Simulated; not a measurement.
Geometry relaxation, with input and output: BaTiO3 (part 2 of 2)

The same run, continued: BaTiO3 (Pm-3m, 15 atoms in the cell); DFT, PBEsol, plane waves, PAW, no spin polarisation; cutoff 420 eV, 1×1×1 k-mesh, Gaussian smearing of 0.02 eV. The structure derives from a Materials Project entry. Some settings of this run were made unusual or wrong on purpose.

Geometry of the input (Å; fractional positions):
```
0.0000  -3.9699  3.9699
-3.9699  3.9699  0.0000
-3.9699  -3.9699  -3.9699
Ba 0.6667  0.3333  0.1667
Ba 0.3333  0.6667  0.8333
Ba -0.0000  0.0000  0.5000
Ti 0.0000  0.0000  0.0000
Ti 0.6667  0.3333  0.6667
Ti 0.3333  0.6667  0.3333
O  0.5000  1.0000  0.5000
O  0.1667  0.3333  0.1667
O  0.8333  0.6667  0.8333
O  0.1667  0.8333  0.1667
O  0.8333  0.1667  0.8333
O  0.5000  0.5000  0.5000
O  0.6667  0.8333  0.1667
O  0.3333  0.1667  0.8333
O  1.0000  0.5000  0.5000
```

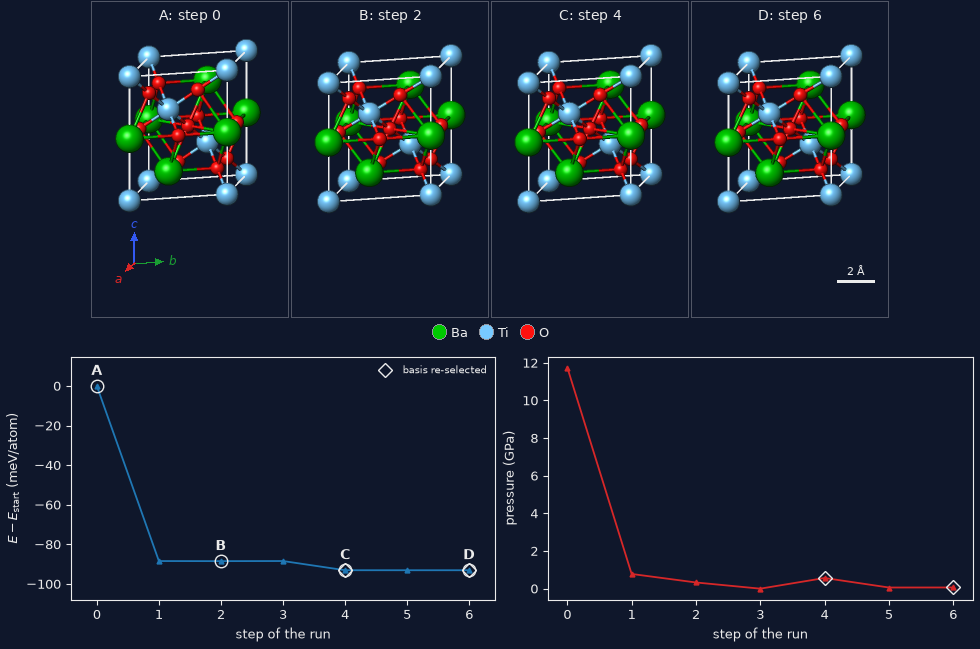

*Frames of the relaxation (ball-and-stick view of the cell of the calculation, seen slightly off an axis) above the curves, on which the letters mark them (the first geometry is step 0 here and step 1 in the log).*

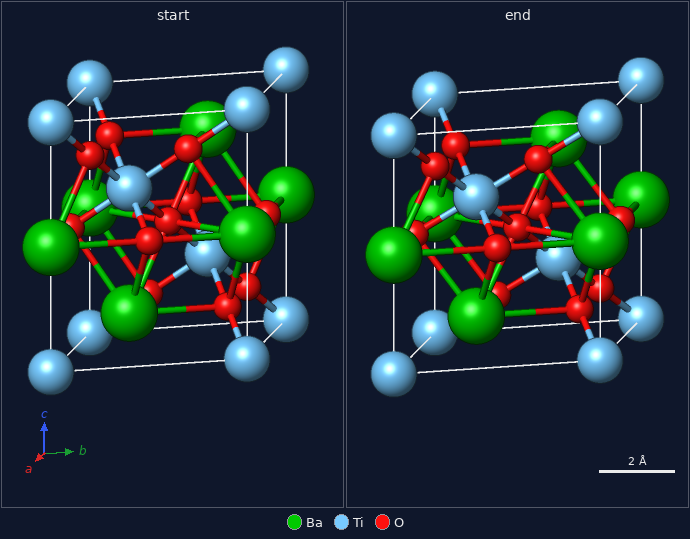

*Before (left) and after (right) the relaxation, at one scale (ball-and-stick view of the cell of the calculation, seen slightly off an axis).*

The energy falls by 93.1 meV per atom in 4 geometry steps. All forces vanish by symmetry, so only the cell relaxes. The pressure goes from 11.75 to 0.06 GPa. 1 further SCF at an unchanged geometry re-selected the plane-wave basis for the new cell. The atoms keep their places relative to the cell (all moves are under 0.005 Å). Cell: a = b 5.614 → 5.900 Å (+5.1 %), c 6.876 → 6.570 Å (−4.5 %). Volume +5.5 %. Distances before and after: Ba1–O10 2.807 → 2.950 Å, Ti4–O10 1.985 → 2.025 Å, Ba1–O11 2.807 → 2.774 Å. Among the angles that change: Ba1–O15–Ti5 90.0° → 84.9°, Ba1–O15–Ti6 90.0° → 95.1°, O7–Ti5–O11 90.0° → 86.5°. The space group (tolerance 0.01 Å) goes from Pm-3m (No. 221) to R-3m (No. 166). The energy change given includes the shifts at the re-selections in mid-walk, which come without any move. A last SCF at the same geometry on a re-selected plane-wave basis shifts the energy by next to nothing (0.0 meV per atom). (Atoms are counted from 1 in the order of the input.)

```
basis re-selected at this cell: Δ(F+E_penalty+E_count) = +9.044e-8 eV, ΔP = +0.003 GPa vs the last step (what re-selecting the basis moved, of the pressure what is left beyond the Pulay correction that the steps carried, after the strain that the cell walked since its last selection, with what the two solves' SCF thresholds leave and, on support functions, any second-order correction that the steps lacked; it is no measure of the basis error at this ecutwfc). This SCF's stress stands 1.04e-1 GPa from its target on what of the cell is left free (relax.cell.stress_tol is 1.50e-1 GPa) and its largest allowed force component is 1.41e-25 eV/Å (relax.f_tol is 1.50e-2 eV/Å): within both
SCF converged after 7 iterations
Free energy (F): -30073.970931 eV
Harris-Foulkes:  -30073.970931 eV  (|F-HF|=3.64e-12)
Internal energy: -30073.970931 eV  (E = F + TS)
E sigma→0 (E₀):  -30073.970931 eV
Fermi energy:    10.724115 eV
--- Per-component energies (eV) ---
  E_band       = -455.677872
  E_kinetic    = 2908.406908
  E_local      = -6402.868673  (includes V_loc(G=0)·N_el)
  E_nonlocal   = 620.440183
  E_hartree    = 2486.529942
  E_xc         = -1456.905356
  E_vxc        = -1626.497534  (∫ρ·V_xc dr)
  E_paw        = -19850.515972  (= ΣΔE_a)
  E_vpaw       = -928.241458  (= ΣTr[D̂ρ^β])
  E_aug_tail   = 0.022821  (compensation charges beyond the density's cutoff)
  E_ewald      = -8380.270827
  E_core_change = 1.190044  (= ΣΔE_core)
  E_smearing   = -0.000000  (= −TS)
  E_closure    = -0.000000  (closes the sum)
  Σ components = -30073.970931   (vs F -30073.970931, Δ=0.00e0)
--- Forces (eV/Å), atoms counted from 1 ---
  atom   1  Ba     0.00000000     0.00000000     0.00000000
  atom   2  Ba     0.00000000    -0.00000000     0.00000000
  atom   3  Ba     0.00000000     0.00000000    -0.00000000
  atom   4  Ti    -0.00000000    -0.00000000     0.00000000
  atom   5  Ti    -0.00000000     0.00000000     0.00000000
  atom   6  Ti    -0.00000000     0.00000000     0.00000000
  atom   7  O      0.00000000     0.00000000     0.00000000
  atom   8  O      0.00000000    -0.00000000     0.00000000
  atom   9  O      0.00000000     0.00000000     0.00000000
  atom  10  O     -0.00000000    -0.00000000    -0.00000000
  atom  11  O     -0.00000000    -0.00000000    -0.00000000
  atom  12  O     -0.00000000    -0.00000000    -0.00000000
  atom  13  O      0.00000000     0.00000000    -0.00000000
  atom  14  O      0.00000000     0.00000000    -0.00000000
  atom  15  O      0.00000000     0.00000000    -0.00000000
  max |Σ_I F_I| component: 1.39e-25 eV/Å
--- Stress (GPa, compression-positive) ---
        0.063016      -0.040972      -0.040972
       -0.040972       0.063016      -0.040972
       -0.040972      -0.040972       0.063016
  P = ⅓ Tr σ = 0.0630 GPa (0.630 kbar)
--- Band table (eV) ---
  k-point 0: bands = ["-46.8486", "-46.8471", "-46.8471", "-23.2462", "-23.2462", "-23.2227", "-23.1397", "-23.1397", "-23.1397", "-23.1397", "-23.1104", "-23.1104", "-15.0115", "-14.8304", "-14.8304", "-6.5550", "-6.0159", "-6.0159", "-5.8141", "-5.8141", "-5.7877", "-5.7877", "-5.7877", "-5.7877", "-0.4243", "-0.4243", "-0.4243", "-0.4243", "-0.3685", "-0.1181", "-0.1181", "-0.0604", "-0.0604", "6.2010", "6.2010", "6.6543", "6.6543", "6.6543", "6.6543", "7.1821", "7.1821", "7.4354", "7.4354", "7.4354", "7.4354", "7.5955", "7.5955", "8.1481", "8.8867", "9.1681", "9.1681", "9.4397", "9.4397", "9.4397", "9.4397", "9.9597", "9.9597", "9.9696", "9.9696", "10.3550", "11.0932", "11.4107", "11.4107", "13.1140", "13.1140", "13.3279", "13.3279", "13.3279", "13.3279", "13.4217", "13.4217", "14.8411", "14.8411", "16.2929", "16.2929"]
--- Relaxed structure (5 steps of the walk, 5 accepted, 2 SCFs on fresh bases) ---
  F+E_penalty+E_count = -30073.97093069 eV   max|allowed force component| = 1.412e-25 eV/Å   (the final SCF, on the basis selected at the relaxed cell)
  cell:  # Å, volume = 198.0759 Å³
    - [0.0, -4.172136398557363, 4.172136398557363]
    - [-4.172136398557363, 4.172136398557363, -2.7755575615628914e-17]
    - [-3.7930926480698037, -3.7930926480698037, -3.7930926480698037]
  atoms:
    - { symbol: Ba, position: [0.6666666666666665, 0.33333333333333326, 0.1666666666666667] }
    - { symbol: Ba, position: [0.33333333333333326, 0.6666666666666665, 0.8333333333333334] }
    - { symbol: Ba, position: [0.0, 0.0, 0.5] }
    - { symbol: Ti, position: [1.5902598347346362e-34, 1.7318979857531727e-34, -6.246219696462354e-36] }
    - { symbol: Ti, position: [0.6666666666666665, 0.33333333333333326, 0.6666666666666666] }
    - { symbol: Ti, position: [0.33333333333333326, 0.6666666666666665, 0.33333333333333337] }
    - { symbol: O, position: [0.49999999999999994, 0.9999999999999999, 0.4999999999999999] }
    - { symbol: O, position: [0.16666666666666663, 0.33333333333333326, 0.16666666666666669] }
    - { symbol: O, position: [0.8333333333333331, 0.6666666666666665, 0.833333333333333] }
    - { symbol: O, position: [0.16666666666666666, 0.8333333333333331, 0.16666666666666669] }
    - { symbol: O, position: [0.8333333333333331, 0.1666666666666666, 0.833333333333333] }
    - { symbol: O, position: [0.49999999999999994, 0.4999999999999999, 0.5] }
    - { symbol: O, position: [0.6666666666666665, 0.8333333333333331, 0.16666666666666666] }
    - { symbol: O, position: [0.33333333333333315, 0.16666666666666657, 0.8333333333333333] }
    - { symbol: O, position: [1.0, 0.5, 0.5] }
```

**Trajectory as extended XYZ (Å, eV, eV/Å), 7 frames, from step=1 to step=7**
```
15
Lattice="0.0000 -3.9699 3.9699 -3.9699 3.9699 0.0000 -3.9699 -3.9699 -3.9699" Properties=species:S:1:pos:R:3:forces:R:3 step=1 energy=-30072.57514 pressure_GPa=11.75
Ba   -1.9849   -1.9849    1.9849    0.0000   0.0000   0.0000
Ba   -5.9548   -1.9849   -1.9849    0.0000   0.0000   0.0000
Ba   -1.9849   -1.9849   -1.9849    0.0000   0.0000   0.0000
Ti    0.0000    0.0000    0.0000    0.0000   0.0000   0.0000
Ti   -3.9699   -3.9699    0.0000    0.0000   0.0000   0.0000
Ti   -3.9699    0.0000    0.0000    0.0000   0.0000   0.0000
O    -5.9548    0.0000    0.0000    0.0000   0.0000   0.0000
O    -1.9849    0.0000    0.0000    0.0000   0.0000   0.0000
O    -5.9548   -3.9699    0.0000    0.0000   0.0000   0.0000
O    -3.9699    1.9849    0.0000    0.0000   0.0000   0.0000
O    -3.9699   -5.9548    0.0000    0.0000   0.0000   0.0000
O    -3.9699   -1.9849    0.0000    0.0000   0.0000   0.0000
O    -3.9699    0.0000    1.9849    0.0000   0.0000   0.0000
O    -3.9699   -3.9699   -1.9849    0.0000   0.0000   0.0000
O    -3.9699   -3.9699    1.9849    0.0000   0.0000   0.0000
15
Lattice="0.0000 -4.1615 4.1615 -4.1615 4.1615 0.0000 -3.7835 -3.7835 -3.7835" Properties=species:S:1:pos:R:3:forces:R:3 step=2 energy=-30073.90134 pressure_GPa=0.78
Ba   -2.0177   -2.0177    2.1437    0.0000   0.0000   0.0000
Ba   -5.9272   -1.7658   -1.7658    0.0000   0.0000   0.0000
Ba   -1.8918   -1.8918   -1.8918    0.0000   0.0000   0.0000
Ti    0.0000    0.0000    0.0000    0.0000   0.0000   0.0000
Ti   -3.9095   -3.9095    0.2519    0.0000   0.0000   0.0000
Ti   -4.0355    0.1260    0.1260    0.0000   0.0000   0.0000
O    -6.0532    0.1890    0.1890    0.0000   0.0000   0.0000
O    -2.0177    0.0630    0.0630    0.0000   0.0000   0.0000
O    -5.9272   -3.8465    0.3149    0.0000   0.0000   0.0000
O    -4.0985    2.1437    0.0630    0.0000   0.0000   0.0000
O    -3.8465   -5.9272    0.3149    0.0000   0.0000   0.0000
O    -3.9725   -1.8918    0.1890    0.0000   0.0000   0.0000
O    -4.0985    0.0630    2.1437    0.0000   0.0000   0.0000
O    -3.8465   -3.8465   -1.7658    0.0000   0.0000   0.0000
O    -3.9725   -3.9725    2.2697    0.0000   0.0000   0.0000
15
Lattice="0.0000 -4.1628 4.1628 -4.1628 4.1628 0.0000 -3.7914 -3.7914 -3.7914" Properties=species:S:1:pos:R:3:forces:R:3 step=3 energy=-30073.90197 pressure_GPa=0.33
Ba   -2.0195   -2.0195    2.1433    0.0000   0.0000   0.0000
Ba   -5.9347   -1.7719   -1.7719    0.0000   0.0000   0.0000
Ba   -1.8957   -1.8957   -1.8957    0.0000   0.0000   0.0000
Ti    0.0000    0.0000    0.0000    0.0000   0.0000   0.0000
Ti   -3.9152   -3.9152    0.2476    0.0000   0.0000   0.0000
Ti   -4.0390    0.1238    0.1238    0.0000   0.0000   0.0000
O    -6.0585    0.1857    0.1857    0.0000   0.0000   0.0000
O    -2.0195    0.0619    0.0619    0.0000   0.0000   0.0000
O    -5.9347   -3.8533    0.3095    0.0000   0.0000   0.0000
O    -4.1009    2.1433    0.0619    0.0000   0.0000   0.0000
O    -3.8533   -5.9347    0.3095    0.0000   0.0000   0.0000
O    -3.9771   -1.8957    0.1857    0.0000   0.0000   0.0000
O    -4.1009    0.0619    2.1433    0.0000   0.0000   0.0000
O    -3.8533   -3.8533   -1.7719    0.0000   0.0000   0.0000
O    -3.9771   -3.9771    2.2671    0.0000   0.0000   0.0000
15
Lattice="0.0000 -4.1646 4.1646 -4.1646 4.1646 0.0000 -3.7956 -3.7956 -3.7956" Properties=species:S:1:pos:R:3:forces:R:3 step=4 energy=-30073.90118 pressure_GPa=-0.00
Ba   -2.0208   -2.0208    2.1438    0.0000   0.0000   0.0000
Ba   -5.9394   -1.7748   -1.7748    0.0000   0.0000   0.0000
Ba   -1.8978   -1.8978   -1.8978    0.0000   0.0000   0.0000
Ti    0.0000    0.0000    0.0000    0.0000   0.0000   0.0000
Ti   -3.9186   -3.9186    0.2460    0.0000   0.0000   0.0000
Ti   -4.0416    0.1230    0.1230    0.0000   0.0000   0.0000
O    -6.0624    0.1845    0.1845    0.0000   0.0000   0.0000
O    -2.0208    0.0615    0.0615    0.0000   0.0000   0.0000
O    -5.9394   -3.8571    0.3075    0.0000   0.0000   0.0000
O    -4.1031    2.1438    0.0615    0.0000   0.0000   0.0000
O    -3.8571   -5.9394    0.3075    0.0000   0.0000   0.0000
O    -3.9801   -1.8978    0.1845    0.0000   0.0000   0.0000
O    -4.1031    0.0615    2.1438    0.0000   0.0000   0.0000
O    -3.8571   -3.8571   -1.7748    0.0000   0.0000   0.0000
O    -3.9801   -3.9801    2.2668    0.0000   0.0000   0.0000
15
Lattice="0.0000 -4.1646 4.1646 -4.1646 4.1646 0.0000 -3.7956 -3.7956 -3.7956" Properties=species:S:1:pos:R:3:forces:R:3 step=5 energy=-30073.97078 pressure_GPa=0.57
Ba   -2.0208   -2.0208    2.1438    0.0000   0.0000   0.0000
Ba   -5.9394   -1.7748   -1.7748    0.0000   0.0000   0.0000
Ba   -1.8978   -1.8978   -1.8978    0.0000   0.0000   0.0000
Ti    0.0000    0.0000    0.0000    0.0000   0.0000   0.0000
Ti   -3.9186   -3.9186    0.2460    0.0000   0.0000   0.0000
Ti   -4.0416    0.1230    0.1230    0.0000   0.0000   0.0000
O    -6.0624    0.1845    0.1845    0.0000   0.0000   0.0000
O    -2.0208    0.0615    0.0615    0.0000   0.0000   0.0000
O    -5.9394   -3.8571    0.3075    0.0000   0.0000   0.0000
O    -4.1031    2.1438    0.0615    0.0000   0.0000   0.0000
O    -3.8571   -5.9394    0.3075    0.0000   0.0000   0.0000
O    -3.9801   -1.8978    0.1845    0.0000   0.0000   0.0000
O    -4.1031    0.0615    2.1438    0.0000   0.0000   0.0000
O    -3.8571   -3.8571   -1.7748    0.0000   0.0000   0.0000
O    -3.9801   -3.9801    2.2668    0.0000   0.0000   0.0000
15
Lattice="0.0000 -4.1721 4.1721 -4.1721 4.1721 0.0000 -3.7931 -3.7931 -3.7931" Properties=species:S:1:pos:R:3:forces:R:3 step=6 energy=-30073.97093 pressure_GPa=0.06
Ba   -2.0229   -2.0229    2.1492    0.0000   0.0000   0.0000
Ba   -5.9423   -1.7702   -1.7702    0.0000   0.0000   0.0000
Ba   -1.8965   -1.8965   -1.8965    0.0000   0.0000   0.0000
Ti    0.0000    0.0000    0.0000    0.0000   0.0000   0.0000
Ti   -3.9194   -3.9194    0.2527    0.0000   0.0000   0.0000
Ti   -4.0458    0.1263    0.1263    0.0000   0.0000   0.0000
O    -6.0687    0.1895    0.1895    0.0000   0.0000   0.0000
O    -2.0229    0.0632    0.0632    0.0000   0.0000   0.0000
O    -5.9423   -3.8563    0.3159    0.0000   0.0000   0.0000
O    -4.1090    2.1492    0.0632    0.0000   0.0000   0.0000
O    -3.8563   -5.9423    0.3159    0.0000   0.0000   0.0000
O    -3.9826   -1.8965    0.1895    0.0000   0.0000   0.0000
O    -4.1090    0.0632    2.1492    0.0000   0.0000   0.0000
O    -3.8563   -3.8563   -1.7702    0.0000   0.0000   0.0000
O    -3.9826   -3.9826    2.2756    0.0000   0.0000   0.0000
15
Lattice="0.0000 -4.1721 4.1721 -4.1721 4.1721 0.0000 -3.7931 -3.7931 -3.7931" Properties=species:S:1:pos:R:3:forces:R:3 step=7 energy=-30073.97093 pressure_GPa=0.06
Ba   -2.0229   -2.0229    2.1492    0.0000   0.0000   0.0000
Ba   -5.9423   -1.7702   -1.7702    0.0000   0.0000   0.0000
Ba   -1.8965   -1.8965   -1.8965    0.0000   0.0000   0.0000
Ti    0.0000    0.0000    0.0000    0.0000   0.0000   0.0000
Ti   -3.9194   -3.9194    0.2527    0.0000   0.0000   0.0000
Ti   -4.0458    0.1263    0.1263    0.0000   0.0000   0.0000
O    -6.0687    0.1895    0.1895    0.0000   0.0000   0.0000
O    -2.0229    0.0632    0.0632    0.0000   0.0000   0.0000
O    -5.9423   -3.8563    0.3159    0.0000   0.0000   0.0000
O    -4.1090    2.1492    0.0632    0.0000   0.0000   0.0000
O    -3.8563   -5.9423    0.3159    0.0000   0.0000   0.0000
O    -3.9826   -1.8965    0.1895    0.0000   0.0000   0.0000
O    -4.1090    0.0632    2.1492    0.0000   0.0000   0.0000
O    -3.8563   -3.8563   -1.7702    0.0000   0.0000   0.0000
O    -3.9826   -3.9826    2.2756    0.0000   0.0000   0.0000
```

**What the run reported**

```csv
quantity,value
outcome,converged
space group (tolerance 0.01 Å),Pm-3m (221) → R-3m (166)
electrons treated,120
free energy,−30073.9709 eV
Fermi energy,10.724 eV
gap on the k-point mesh,0.74 eV
pressure,0.06 GPa
final volume,198.08 Å³
largest force (length of the vector) at the end,under 0.001 eV/Å
final cell,"a = 5.900 Å, b = 5.900 Å, c = 6.570 Å, α = 90.00°, β = 90.00°, γ = 120.00°"
hardware,"2 threads of Arm Neoverse V2, 24 GiB of memory available, shared host"
wall time,5.9 s (CPU time 11 s)
peak memory,0.37 GiB
```

**What went wrong**

A setting was made wrong on purpose: one k-point for a small cell (`kpoints.mp_grid.grid`). One point cannot sample the zone of a small cell. The program still converged, but the numbers can't be taken as results for the intended system.
